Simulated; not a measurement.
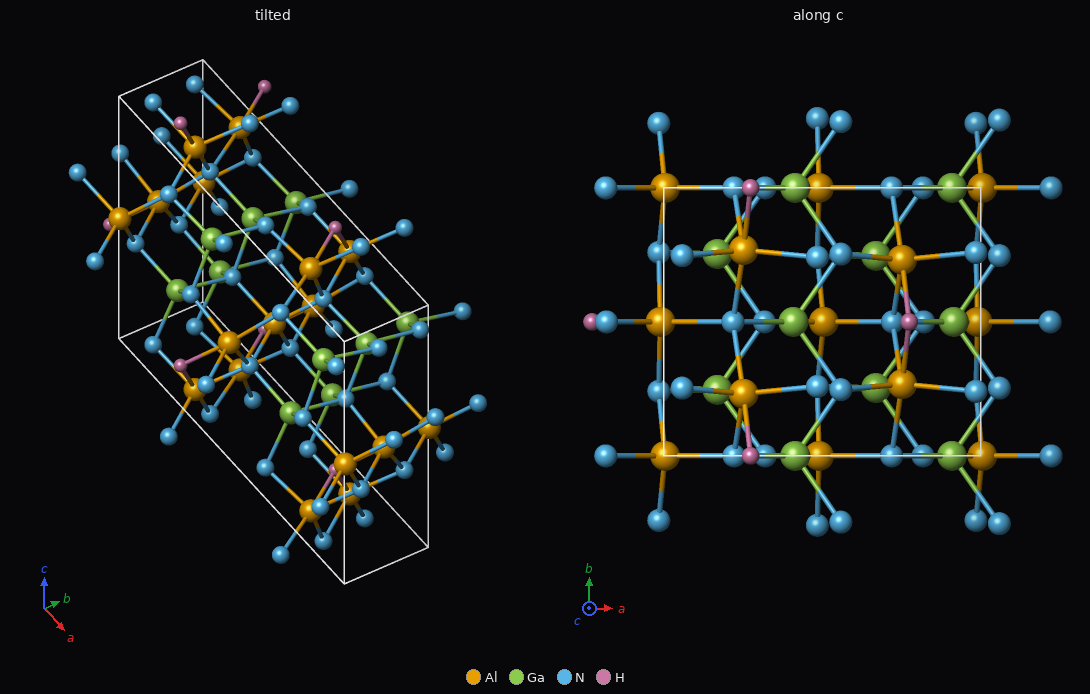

An orthographic ball-and-stick view of the structure, slightly off an axis and along the c axis. Thin lines show the conventional unit cell, with boundary atoms drawn in all their periodic places. A few atoms beyond the faces are included.

The composition is Al$_{4}$Ga$_{4}$HN$_{8}$.

What does the coordination shell of Ga look like?

Each Ga has four N in a tetrahedral arrangement.

What lies around H?

Each H has three Al in a trigonal pyramidal arrangement.

What extended units do the bonds make?

The bonds build a three-dimensional framework.

The structure was taken from a structure listed in the Materials Project, repeated into a supercell with a point defect put in. Later steps of the study changed the cell or its atoms. It was set up as input for a calculation with the program.

A run of the PBE path search behind this (17 atoms in its input) lasted 3.6 min of wall time on 4 threads of Arm Neoverse V1, with a peak memory of 0.99 GiB. The host was shared with other jobs. The program was a development build.
